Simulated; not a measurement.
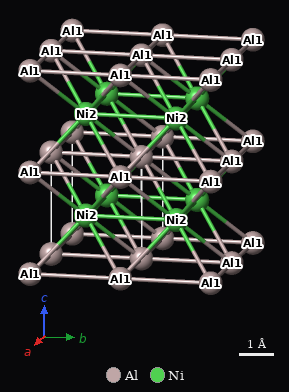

This is the input geometry for a relaxation of crystalline AlNi (set up in Cmmm). A ball-and-stick model of the cell of the calculation, repeated 2 × 2 × 2 with one cell outlined, seen slightly off an axis.

Case: relaxed functional: PBEsol.

Theory: DFT PBEsol, scalar-relativistic, plane waves, PAW.

The input:
```yaml
crystal:
  lattice:
    - [1.938694, -1.95319015, 0.0]
    - [1.938694, 1.95319015, 0.0]
    - [0.0, 0.0, 3.0994300413]
  atoms:
    - { symbol: Al, position: [0.0, 0.0, 0.0] }
    - { symbol: Ni, position: [0.5, 0.5, 0.5] }
basis:
  ecutwfc: 420
kpoints:
  mp_grid: { grid: [16, 16, 14] }
hamiltonian:
  xc: pbesol
scf:
  occupations: { method: gaussian, width: 0.1 }
output:
  forces: true
  stress: true
  eigenvalues: true
relax:
  adjacent_minimum: "off"
  f_tol: 0.01
  max_steps: 60
  cell: { stress_tol: 0.05 }
```

Run as
```bash
dft run input.yaml --threads 1 --pin off --max-ram 2560MiB --backend cpu --events-out ev --progress --plain --runs-dir out
```

Q: Where does the relaxation end?

A: The energy falls by 44.0 meV per cell of the calculation in 5 accepted moves (7 points after the start). All forces vanish by symmetry, so only the cell relaxes. The pressure goes from 0.35 to 0.00 GPa. The SCF was repeated twice at an unchanged geometry on a basis and grid sized afresh for the cell, which shifted the energy by 0.5 meV per cell of the calculation at most. No atom moves by more than 0.005 Å relative to the cell. The volume changes by −0.1 %, with a = b 2.752 → 2.859 Å (+3.9 %), c 3.099 → 2.869 Å (−7.4 %), γ 90.4° → 90.0°. Some distances before and after: Al1–Al1 2.752 → 2.859 Å, Ni2–Ni2 2.752 → 2.859 Å, Al1–Ni2 2.493 → 2.479 Å. Within 0.06 Å the space group is P4/mmm at the start and Pm-3m at the end; at a tighter tolerance it can be lower.

After the run, drawn alike:

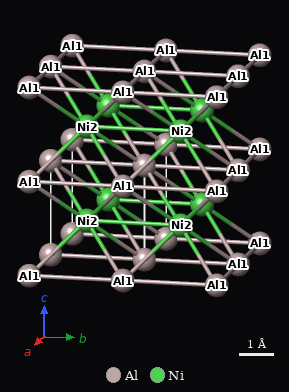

Cost: the PBEsol cell relaxation behind this (2 atoms in its input) took 1.7 min of wall time on one thread of Intel Xeon at 2.7 GHz, with a peak memory of 0.52 GiB. The host was shared, so the time is rough. The program was a development build.
